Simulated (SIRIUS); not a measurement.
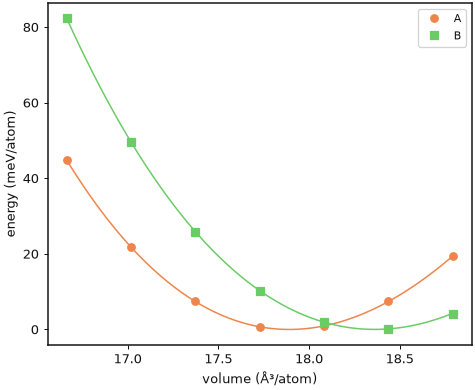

The figure compares two calculations of the energy against volume, each curve from its own zero. The first is for MoS₂, space group R3m (No. 160).

The cell holds 3 atoms.

Method: all-electron LAPW DFT, no spin polarisation; energies at scaled volumes of the given cell, shape and fractions fixed, counted from the fit's minimum, third-order Birch-Murnaghan fit (SIRIUS 7.12.0). Level: PBE with D3(BJ).

| setting | value |
| --- | --- |
| k mesh | 5×5×5 |
| occupations | Fermi–Dirac |
| smearing width | 0.05 eV |
| potentials | all electron FP LAPW |
| program settings | basis apw+lo standard, gk cutoff 3.86 1/bohr, pw cutoff 20 1/bohr |

In the second, the level changes from PBE with D3(BJ) to PBE.

Q: Which of A and B is the second calculation, and what did the change do?

A: B. The equilibrium volume rises from 17.89 to 18.36 Å³/atom (+2.6 %) and the bulk modulus falls from 150 to 141 GPa (−6.0 %).

For both, limits of the calculation: coarse k mesh; the atomic fractions, and in a volume scan the shape, are frozen while scaling, which makes layered, chain and framework solids too stiff.

V0 and the bulk modulus come from third-order Birch–Murnaghan fits.

Wall times with 3 atoms in the input: PBE equation of state, 11 min; PBE+D3(BJ) equation of state, 11 min. They ran on one thread of Arm Neoverse V2. Each time covers all that its run computed. The hosts were shared with other jobs, which can slow a run.
